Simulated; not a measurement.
# WN2: geometry relaxation (part 1 of 2)

The run: geometry relaxation of WN2 (R-3m, 3 atoms in the cell). Method and program: DFT, PBE, dispersion d3bj, plane waves, PAW, PAW set soft_1, no spin polarisation.

The structure derives from an entry of the Crystallography Open Database.

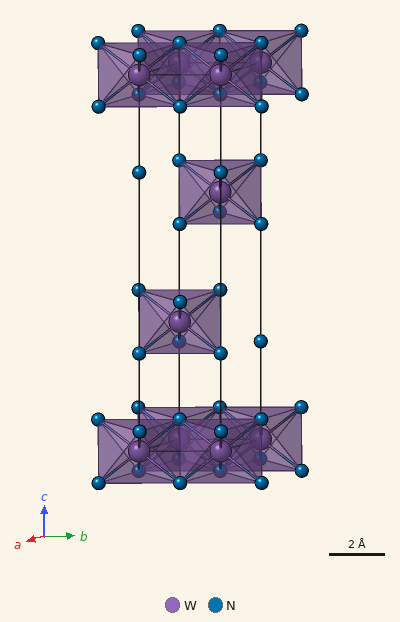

Fig. 1: The starting structure (polyhedral view of the cell 3 times as large as that of the calculation, set on its symmetry axes, seen at an oblique angle; polyhedra are completed across the faces of the cell).

**Input**
```yaml
crystal:
  lattice:
    - [1.5036274242, 0.8681196981, 4.69796186]
    - [-1.5036274242, 0.8681196981, 4.69796186]
    - [0.0, -1.7362393962, 4.69796186]
  atoms:
    - { symbol: W, position: [0.0, 0.0, 0.0] }
    - { symbol: "N", position: [0.2595735538, 0.2595735538, 0.2595735538] }
    - { symbol: "N", position: [0.7404264462, 0.7404264462, 0.7404264462] }
basis:
  precision: f64
kpoints:
  mp_grid: { grid: [15, 15, 15] }
hamiltonian:
  xc: pbe
  pseudopotentials: { kind: paw, paw: { folder: soft_1 } }
  dispersion: d3bj
scf:
  occupations: { method: gaussian, width: 0.01 }
  eigensolver: { kind: davidson }
  convergence: { dr2_threshold: 1.0e-09 }
output:
  forces: true
  eigenvalues: true
  stress: true
relax:
  adjacent_minimum: "off"
  f_tol: 0.1
  max_steps: 80
  cell: { stress_tol: 0.05 }
  max_displacement: 0.5
```

Hardware: 4 threads of Arm Neoverse N1, 98 GiB of memory available, shared host.

Run as:
```bash
dft run input.yaml --threads 4 --pin off --max-ram 8192MiB --backend cpu --events-out ev --progress --plain --runs-dir out
```

**Output**
```
Warning: relax.cell: scf.convergence.dr2_threshold = 1e-9 eV is looser than the 3e-10 eV advised for a relaxation that steers and ends on the stress (1e-10 eV for each atom of the cell: 3). What an SCF threshold leaves in a stress goes as its square root, and in the free energy as the threshold itself, and one threshold admits the most on a small cell: of the crystals measured, under no hybrid functional and no lock of the moments, on runs that ended without the residual-converged pass, on stresses that held no estimate of that error, the worst erred by over 100 MPa in a component at 1e-7 eV an atom and by under 5 at 1e-10. Set scf.convergence.dr2_threshold to 3e-10 eV or tighter. The threshold is an SCF's pass mark: one that does not reach it within its budget of iterations ends unconverged, or closes short of it on a stop that the run arms, and scf.convergence.dr2_threshold's page says what that costs each kind of run
basis.fft_grid_basis auto: the FFT boxes are laid along the combinations [[1, 0, -1], [0, 1, -1], [0, 0, 1]] of the cell's own vectors, 3.007, 3.007 and 5.009 Å long. The dense box has 24×24×36 points. Along the cell's own vectors, as sized, it would have 36×36×36, 2.25 times as many. Of the 12 symmetry operations that the crystal satisfies within crystal.symmetry.tolerance (time reversal apart; of a slab, those that keep its plane) the dense box along the cell's own vectors carries 12, and the one as laid loses 8 of those. basis.fft_grid_basis: typed keeps the cell's own vectors: state it where this run's energies or levels are differenced outside the engine with another run's, or held beside a run that keeps those vectors.
Engine: dft, aarch64-unknown-linux-gnu
Pseudopotentials: kind: paw
Pseudopotential: W, paw, valence charge 14, recommended cutoff 420 eV (normal), [file]
Pseudopotential: N, paw, valence charge 5, recommended cutoff 420 eV (normal), [file]
Functional definition: PBE
  parameter kappa = 0.804
  parameter beta = 0.06672455060314922
  exchange = pbe_x(kappa = kappa, mu = beta*pi^2/3)
  correlation = pbe_c(beta = beta)
Crystal: 3 atoms, lattice volume = 36.794 Å³
Basis set: ecut = 420 eV, 687 PW (Γ), FFT grids on a1−a3, a2−a3, a3, exchange–correlation on 48×48×72 points (8 copies of the dense FFT grid, shifted against one another)
Bands: 16, of which v1, the nominal top of the filled ones, is band 12 counted from 1 (11 counted from 0)
Symmetry: 12 space group operations
Space group: R-3m (ITA 166), of the structure as read, at distance tolerance 3.3e-5 Å
k-points: 344 of 3375
Non-local potential: W, projectors of the file, l = 0: 3, l = 1: 2, l = 2: 2, l = 3: 1
Non-local potential: N, projectors of the file, l = 0: 2, l = 1: 2, l = 2: 1
PAW form: soft (Blöchl's): semilocal exchange-correlation on the pseudo side does not see the compensation charge
PAW one-centre angular grid: W, 590 points (default); XC on 64 Gauss nodes
PAW one-centre angular grid: N, 110 points (default); XC on 64 Gauss nodes
Initial density: superposition of atomic densities (chi_scale 0.1, normalization cell, long waves kept (reshape's long-wave potential 0.02 eV rms))
Initial wavefunctions: pseudopotential atomic-orbital guess
Functional: x = pbe(κ = 0.804, μ = 0.2195149727645171), c = pbe(β = 0.06672455060314922)
SCF iter   1: F=—  HF=-11156.777589 eV  |F-HF|=—  |Δ(HF+E_count)|=         —  Δρ=1.62e-1  dr2=1.15e1  ethr=1.00e-1  ⟨swp⟩=3.8  Hψ=15681  notcnv=0
preconditioner: auto → none  [insulator: Δε(μ)=2.358 eV  Ē_g=10.983 eV  σ=0.010 eV  W_gap=1.00  n_scr=8 (ndim 8)  ℏωp=24.5 eV  f_vac=0.010  D(μ)=0.00/eV (n_scr^D=0)  ε∞_Penn≈6.0]
SCF iter   2: F=—  HF=-11158.354156 eV  |F-HF|=—  |Δ(HF+E_count)|=    1.58e0  Δρ=2.43e-1  dr2=3.16e1  ethr=4.81e-2  ⟨swp⟩=4.1  Hψ=15602  notcnv=0  defer=3  recentre
preconditioner: auto → LDOS  [metal: Δε(μ)=0.007 eV  Ē_g=9.106 eV  σ=0.010 eV  W_gap=0.37  n_scr=8 (ndim 8)  ℏωp=24.5 eV  f_vac=0.034  D(μ)=2.50/eV (n_scr^D=28)  β→1.0]
SCF iter   3: F=—  HF=-11154.559940 eV  |F-HF|=—  |Δ(HF+E_count)|=    3.79e0  Δρ=6.05e-2  dr2=1.64e0  ethr=4.81e-2  ⟨swp⟩=3.1  Hψ=14614  notcnv=0
iter 4 solved again at ethr=3.94e-5 eV; its pass at ethr=6.84e-3 eV (dr2=9.47e-3 eV) is discarded
SCF iter   4: F=—  HF=-11154.258001 eV  |F-HF|=—  |Δ(HF+E_count)|=   3.02e-1  Δρ=4.49e-3  dr2=1.08e-2  ethr=3.94e-5  ⟨swp⟩=4.1  Hψ=27524  notcnv=0  defer=141
SCF iter   5: F=—  HF=-11154.256439 eV  |F-HF|=—  |Δ(HF+E_count)|=   1.56e-3  Δρ=2.32e-3  dr2=2.97e-3  ethr=3.94e-5  ⟨swp⟩=3.5  Hψ=13368  notcnv=0  defer=56
SCF iter   6: F=—  HF=-11154.256019 eV  |F-HF|=—  |Δ(HF+E_count)|=   4.20e-4  Δρ=1.50e-4  dr2=9.51e-6  ethr=1.24e-5  ⟨swp⟩=3.7  Hψ=12326  notcnv=0  defer=119
SCF iter   7: F=—  HF=-11154.256031 eV  |F-HF|=—  |Δ(HF+E_count)|=   1.20e-5  Δρ=4.40e-5  dr2=1.10e-6  ethr=3.96e-8  ⟨swp⟩=3.7  Hψ=14053  notcnv=0  defer=37
SCF iter   8: F=—  HF=-11154.256031 eV  |F-HF|=—  |Δ(HF+E_count)|=   1.56e-7  Δρ=1.89e-5  dr2=1.69e-7  ethr=4.58e-9  ⟨swp⟩=3.1  Hψ=10123  notcnv=0  defer=24
SCF iter   9: F=—  HF=-11154.256031 eV  |F-HF|=—  |Δ(HF+E_count)|=   2.16e-8  Δρ=3.28e-6  dr2=5.17e-9  ethr=7.02e-10  ⟨swp⟩=3.4  Hψ=10770  notcnv=0  defer=26
SCF iter  10: F=-11154.256031 eV  HF=-11154.256031 eV  |F-HF|=6.37e-11  |Δ(HF+E_count)|=  7.46e-10  Δρ=4.41e-7  dr2=7.76e-11  ethr=2.15e-11  ⟨swp⟩=3.2  Hψ=11327  notcnv=0  defer=15
the search or the solves at the SCF's close seem to have found levels that the self-consistency loop had missed (the run counts 1). By its estimate they hold under 1e-12 electrons; where the run keeps them, the occupations were computed again with them
SCF 1 converged in 10 iterations: F = -11154.256031 eV  dr2 = 7.76e-11
  Residual-converged pass: ⟨swp⟩=3.9  Hψ=14436  notcnv=0  max |occ|·‖R‖ = 6.7e-7 eV (tolerance 6.7e-7 eV)  dr2=1.01e-10  dr2_onsite=5.40e-12  max |Δocc| = 7.4e-17
  greatest PAW one-centre occupation: 1.000 electrons in one spin orbital (limit 2), on the W atom at site 0 (counted from 0), in its partial waves of l = 0
relax step   1: F+E_penalty+E_count = -11154.25603111 eV  Δ(F+E_penalty+E_count) = +0.000e0 eV  max|allowed force component| = 1.368e-2 eV/Å  Δτ_max = 0.0000 Å  P = +0.022 GPa  Ω = 36.794 Å³  (10 SCF iters, accepted)
Crystal: 3 atoms, lattice volume = 37.116 Å³
Basis set: ecut = 420 eV, 693 PW (Γ), FFT grids on a1−a3, a2−a3, a3, exchange–correlation on 48×48×72 points (8 copies of the dense FFT grid, shifted against one another)
Initial density: handed on by an earlier stage of this run
Initial wavefunctions: those handed on with the density
iter 1 solved again at ethr=6.39e-6 eV; its pass at ethr=1.00e-1 eV (dr2=1.53e-3 eV) is discarded
SCF iter   1: F=—  HF=-11154.256052 eV  |F-HF|=—  |Δ(HF+E_count)|=         —  Δρ=1.86e-3  dr2=1.68e-3  ethr=6.39e-6  ⟨swp⟩=5.1  Hψ=29867  notcnv=0
preconditioner: auto → none  [insulator: Δε(μ)=0.091 eV  Ē_g=9.765 eV  σ=0.010 eV  W_gap=1.00  n_scr=8 (ndim 8)  ℏωp=24.4 eV  f_vac=0.061  D(μ)=0.00/eV (n_scr^D=0)  ε∞_Penn≈7.2]
SCF iter   2: F=—  HF=-11154.256401 eV  |F-HF|=—  |Δ(HF+E_count)|=   3.50e-4  Δρ=2.51e-3  dr2=3.31e-3  ethr=6.39e-6  ⟨swp⟩=4.1  Hψ=15681  notcnv=0  defer=8
SCF iter   3: F=—  HF=-11154.255832 eV  |F-HF|=—  |Δ(HF+E_count)|=   5.69e-4  Δρ=7.38e-4  dr2=1.88e-4  ethr=6.39e-6  ⟨swp⟩=3.0  Hψ=11905  notcnv=0  defer=1
iter 4 solved again at ethr=7.35e-9 eV; its pass at ethr=7.85e-7 eV (dr2=1.76e-6 eV) is discarded
SCF iter   4: F=—  HF=-11154.255827 eV  |F-HF|=—  |Δ(HF+E_count)|=   5.42e-6  Δρ=8.79e-5  dr2=2.31e-6  ethr=7.35e-9  ⟨swp⟩=3.5  Hψ=23151  notcnv=0
eigensolver tolerance schedule calibrated: the retry pair's looser diagonalisation under-reported the residual by θ = 0.24 (0.12/decade); ethr = c·dr2/N_el runs at the constant in force after the calibration composes with the one it found (an armed cap, an earlier calibration), c = 7.3e-2
SCF iter   5: F=—  HF=-11154.255835 eV  |F-HF|=—  |Δ(HF+E_count)|=   8.35e-6  Δρ=2.15e-5  dr2=1.56e-7  ethr=7.05e-9  ⟨swp⟩=3.0  Hψ=12108  notcnv=0
SCF iter   6: F=—  HF=-11154.255835 eV  |F-HF|=—  |Δ(HF+E_count)|=   1.85e-8  Δρ=2.98e-6  dr2=4.39e-9  ethr=4.74e-10  ⟨swp⟩=3.0  Hψ=11933  notcnv=0
SCF iter   7: F=-11154.255835 eV  HF=-11154.255835 eV  |F-HF|=2.89e-10  |Δ(HF+E_count)|=   1.42e-9  Δρ=8.16e-7  dr2=9.26e-11  ethr=1.34e-11  ⟨swp⟩=3.7  Hψ=13399  notcnv=0
the search or the solves at the SCF's close seem to have found levels that the self-consistency loop had missed (the run counts 1). By its estimate they hold under 1e-12 electrons; where the run keeps them, the occupations were computed again with them
SCF 2 converged in 7 iterations: F = -11154.255835 eV  dr2 = 9.26e-11
  Residual-converged pass: ⟨swp⟩=3.3  Hψ=12573  notcnv=0  max |occ|·‖R‖ = 6.7e-7 eV (tolerance 6.7e-7 eV)  dr2=9.68e-11  dr2_onsite=2.62e-12  max |Δocc| = 2.7e-21
relax step   2: F+E_penalty+E_count = -11154.25583534 eV  Δ(F+E_penalty+E_count) = +1.958e-4 eV  max|allowed force component| = 1.950e-2 eV/Å  Δτ_max = 0.0097 Å  P = +0.019 GPa  Ω = 37.116 Å³  energy of the carried Pulay correction = -6.007e-4 eV  (7 SCF iters, accepted)
Crystal: 3 atoms, lattice volume = 37.054 Å³
iter 1 solved again at ethr=1.31e-6 eV; its pass at ethr=1.00e-1 eV (dr2=3.16e-4 eV) is discarded
SCF iter   1: F=—  HF=-11154.255969 eV  |F-HF|=—  |Δ(HF+E_count)|=         —  Δρ=2.49e-4  dr2=2.18e-5  ethr=1.31e-6  ⟨swp⟩=4.9  Hψ=23262  notcnv=0
preconditioner: auto → none  [insulator: Δε(μ)=0.118 eV  Ē_g=9.775 eV  σ=0.010 eV  W_gap=1.00  n_scr=8 (ndim 8)  ℏωp=24.4 eV  f_vac=0.059  D(μ)=0.00/eV (n_scr^D=0)  ε∞_Penn≈7.2]
SCF iter   2: F=—  HF=-11154.255978 eV  |F-HF|=—  |Δ(HF+E_count)|=   9.17e-6  Δρ=2.10e-4  dr2=2.25e-5  ethr=9.07e-8  ⟨swp⟩=3.5  Hψ=11879  notcnv=0
SCF iter   3: F=—  HF=-11154.255975 eV  |F-HF|=—  |Δ(HF+E_count)|=   3.28e-6  Δρ=1.01e-4  dr2=4.09e-6  ethr=9.07e-8  ⟨swp⟩=3.0  Hψ=10674  notcnv=0
iter 4 solved again at ethr=1.60e-9 eV; its pass at ethr=1.70e-8 eV (dr2=3.85e-7 eV) is discarded
SCF iter   4: F=—  HF=-11154.255974 eV  |F-HF|=—  |Δ(HF+E_count)|=   4.24e-7  Δρ=3.52e-5  dr2=3.30e-7  ethr=1.60e-9  ⟨swp⟩=2.7  Hψ=19604  notcnv=0
eigensolver tolerance schedule: the retry pair's looser diagonalisation over-reported the residual by 0.17 of it (diagonalisation noise at 0.19 of the residual, at the tolerance the schedule requests for it); recorded, not acted on — ethr = c·dr2/N_el stays at c = 1.0e-1
SCF iter   5: F=—  HF=-11154.255974 eV  |F-HF|=—  |Δ(HF+E_count)|=   2.21e-8  Δρ=5.47e-6  dr2=3.90e-9  ethr=1.38e-9  ⟨swp⟩=2.9  Hψ=10192  notcnv=0
SCF iter   6: F=-11154.255974 eV  HF=-11154.255974 eV  |F-HF|=6.91e-11  |Δ(HF+E_count)|=   4.14e-9  Δρ=9.08e-7  dr2=1.19e-10  ethr=1.62e-11  ⟨swp⟩=3.5  Hψ=12615  notcnv=0
the search or the solves at the SCF's close seem to have found levels that the self-consistency loop had missed (the run counts 1). By its estimate they hold under 1e-12 electrons; where the run keeps them, the occupations were computed again with them
SCF 3 converged in 6 iterations: F = -11154.255974 eV  dr2 = 1.19e-10
  Residual-converged pass: ⟨swp⟩=3.5  Hψ=13127  notcnv=0  max |occ|·‖R‖ = 6.7e-7 eV (tolerance 6.7e-7 eV)  dr2=1.36e-10  dr2_onsite=7.26e-12  max |Δocc| = 1.0e-21
relax step   3: F+E_penalty+E_count = -11154.25597438 eV  Δ(F+E_penalty+E_count) = -1.390e-4 eV  max|allowed force component| = 3.895e-3 eV/Å  Δτ_max = 0.0024 Å  P = +0.064 GPa  Ω = 37.054 Å³  energy of the carried Pulay correction = -4.835e-4 eV  (6 SCF iters, accepted)
Crystal: 3 atoms, lattice volume = 37.067 Å³
iter 1 solved again at ethr=1.27e-7 eV; its pass at ethr=1.00e-1 eV (dr2=3.06e-5 eV) is discarded
```

The run behind this (3 atoms in its input) took 31 s of wall time on 4 threads of Arm Neoverse N1. The machine was shared, and the program was a development build.
